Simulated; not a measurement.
**A series of single points on LiPb**

System: LiPb (P4mm, 2 atoms in the cell).
Method: DFT PBEsol, scalar-relativistic, plane waves, PAW, no spin polarisation.

The 8 runs differ only in the geometry, by a shift of atoms along one path in a fixed cell. The shift s is measured from run 5: Pb2 moves along the Cartesian direction (1.00, 0.00, 0.00). The structure derives from an entry of the Crystallography Open Database.

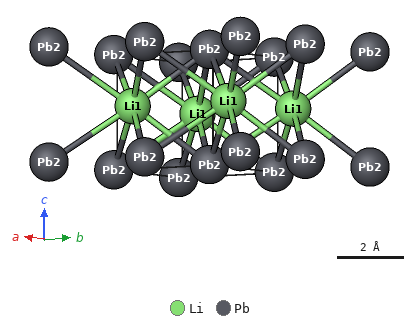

Figure 1. The structure of run 5 (ball-and-stick view of the cell of the calculation, repeated 2 × 2 × 1, seen at an oblique angle; atoms are numbered from 1 in the order of the input). An atom can appear more than once, as a periodic image.

## Input of run 5
```yaml
crystal:
  lattice:
    - [3.522, 0.0, 0.0]
    - [0.0, 3.522, 0.0]
    - [0.0, 0.0, 3.522]
  atoms:
    - { symbol: Li, position: [0.5, 0.5, 0.5] }
    - { symbol: Pb, position: [0.0532367973, 0.0, 0.0] }
basis:
  ecutwfc: 420
kpoints:
  mp_grid: { grid: [14, 14, 14] }
hamiltonian:
  xc: pbesol
scf:
  occupations: { method: gaussian, width: 0.15 }
output:
  forces: true
  stress: true
  eigenvalues: true
```

Command:
```bash
dft run input.yaml --threads 1 --pin off --max-ram 2560MiB --backend cpu --events-out ev --progress --plain --runs-dir out
```

Run 4 differs from it as follows:
```diff
-    - { symbol: Pb, position: [0.0532367973, 0.0, 0.0] }
+    - { symbol: Pb, position: [0.0354911982, 0.0, 0.0] }
```

## Results, with one run withheld

```tsv
run	shift s of Pb2 (Å)	free energy per atom, from the lowest run given (meV)	pressure (GPa)	force along the path (eV/Å)
1	−0.6875	92.67	1.09	0.714
2	−0.4375	22.96	0.06	0.387
3	−0.1250	0.00	−0.27	−0.099
4	−0.0625	?	?	?
5	0.0000	12.31	−0.10	−0.294
6	0.1250	36.46	0.26	−0.476
7	0.1875	52.68	0.50	−0.561
8	0.2500	71.48	0.77	−0.641
```

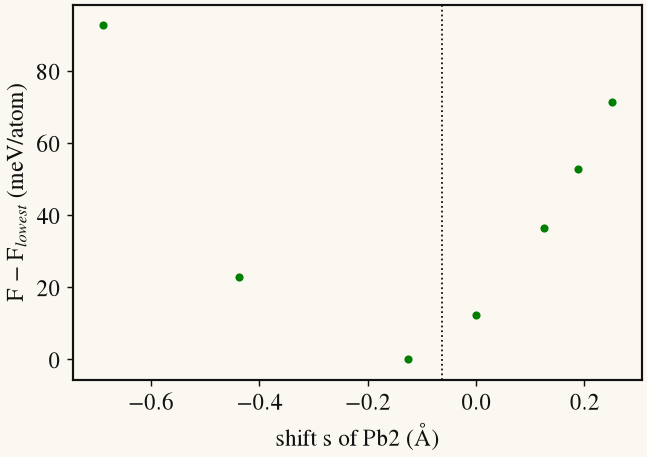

Figure 2. Free energy per atom of the runs given; the dotted line marks run 4.

Estimate the energy of run 4 from the others.

A cubic polynomial in the coordinate, fitted to the 7 runs given, misses them by at most 0.50 meV per atom. With x = s + 0.0982, it reads F = 2.0286 + 67.143 x + 380.13 x² + 8.4097 x³ (meV per atom). At run 4 it gives 4.91 meV per atom, and the run itself gives 4.64. The slope of the fit gives a force −dF/ds of −0.189 eV/Å along the path (summed over the atoms that move), and the printed forces give −0.197 eV/Å. The fit has its minimum at s = −0.1868 Å.

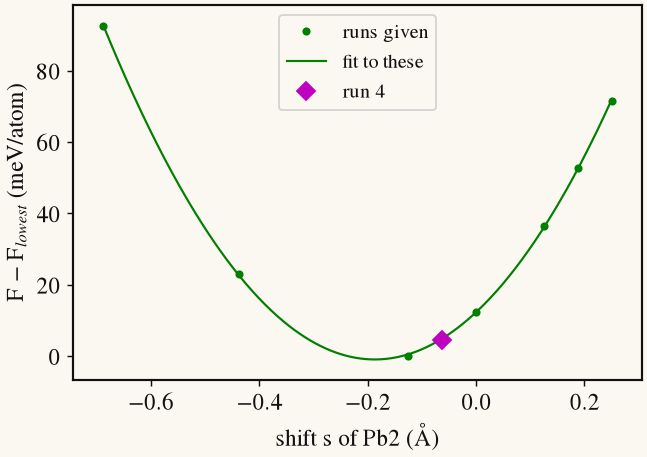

Figure 3. The fit and the withheld run.

## Output, shortened to warnings, some set-up lines, iterations and results (run 4)
```
Basis set: ecut = 420 eV, 847 PW (Γ), exchange–correlation on 48×48×48 points (8 copies of the dense FFT grid, shifted against one another)
Symmetry: 8 space group operations
k-points: 288 of 2744 (time reversal used)
Initial density: superposition of atomic densities (neutral atoms: chi_scale 0, normalization atom), corrected by the library's trained network
[...]
SCF iter   1: F=—  HF=-11958.525513 eV  |F-HF|=—  |Δ(HF+E_count)|=         —  Δρ=2.09e-3  dr2=1.12e-3  ethr=1.77e-3  ⟨swp⟩=5.9  Hψ=21217  notcnv=0
SCF iter   2: F=—  HF=-11958.524104 eV  |F-HF|=—  |Δ(HF+E_count)|=   1.41e-3  Δρ=1.15e-3  dr2=4.19e-4  ethr=6.57e-6  ⟨swp⟩=2.3  Hψ=8183  notcnv=0
SCF iter   3: F=—  HF=-11958.523973 eV  |F-HF|=—  |Δ(HF+E_count)|=   1.31e-4  Δρ=5.89e-4  dr2=2.14e-4  ethr=2.46e-6  ⟨swp⟩=2.0  Hψ=6088  notcnv=0
SCF iter   4: F=—  HF=-11958.523871 eV  |F-HF|=—  |Δ(HF+E_count)|=   1.03e-4  Δρ=1.33e-4  dr2=1.42e-5  ethr=1.26e-6  ⟨swp⟩=2.1  Hψ=5471  notcnv=0
SCF iter   5: F=—  HF=-11958.523861 eV  |F-HF|=—  |Δ(HF+E_count)|=   9.90e-6  Δρ=3.41e-5  dr2=1.06e-6  ethr=8.37e-8  ⟨swp⟩=2.0  Hψ=5800  notcnv=0
SCF iter   6: F=—  HF=-11958.523860 eV  |F-HF|=—  |Δ(HF+E_count)|=   2.64e-7  Δρ=1.85e-5  dr2=3.30e-7  ethr=6.25e-9  ⟨swp⟩=2.1  Hψ=5767  notcnv=0
SCF iter   7: F=-11958.523860 eV  HF=-11958.523860 eV  |F-HF|=5.68e-8  |Δ(HF+E_count)|=   1.24e-7  Δρ=7.76e-6  dr2=5.72e-8  ethr=5.88e-10  ⟨swp⟩=4.7  Hψ=17234  notcnv=0
SCF 1 converged in 7 iterations: F = -11958.523860 eV  dr2 = 5.72e-8
SCF converged after 7 iterations
Free energy (F): -11958.523860 eV
Harris-Foulkes:  -11958.523860 eV  (|F-HF|=5.68e-8)
Internal energy: -11958.516187 eV  (E = F + TS)
E sigma→0 (E₀):  -11958.520023 eV
Entropy (-TS):   -0.007674 eV (-3.837 meV/atom)
Fermi energy:    8.249831 eV
--- Per-component energies (eV) ---
  E_band       = -140.640094
  E_kinetic    = 312.402374
  E_local      = -1238.352245  (includes V_loc(G=0)·N_el)
  E_nonlocal   = 318.327501
  E_hartree    = 481.581544
  E_xc         = -229.559487
  E_vxc        = -146.567880  (∫ρ·V_xc dr)
  E_paw        = -10276.698285  (= ΣΔE_a)
  E_vpaw       = -349.621899  (= ΣTr[D̂ρ^β])
  E_aug_tail   = 0.000065  (compensation charges beyond the density's cutoff)
  E_ewald      = -1326.279771
  E_core_change = 0.062117  (= ΣΔE_core)
  E_smearing   = -0.007674  (= −TS)
  E_closure    = -0.000000  (closes the sum)
  Σ components = -11958.523860   (vs F -11958.523860, Δ=0.00e0)
--- Forces (eV/Å), atoms counted from 1 ---
  atom   1  Li     0.19735708     0.00000000     0.00000000
  atom   2  Pb    -0.19730955     0.00000000     0.00000000
  max |Σ_I F_I| component: 4.75e-5 eV/Å
--- Stress (GPa, compression-positive) ---
       -0.321025      -0.000000       0.000000
        0.000000      -0.150034       0.000000
        0.000000       0.000000      -0.150034
  P = ⅓ Tr σ = -0.2070 GPa (-2.070 kbar)
```

Notes: Spin–orbit coupling is left out, which matters for Pb.

Cost: 7 timed runs behind this (PBEsol single point; inputs of 2 atoms) took 11 s of wall time each, on one thread of Arm Neoverse V2. The hosts were shared, and the program was a development build.
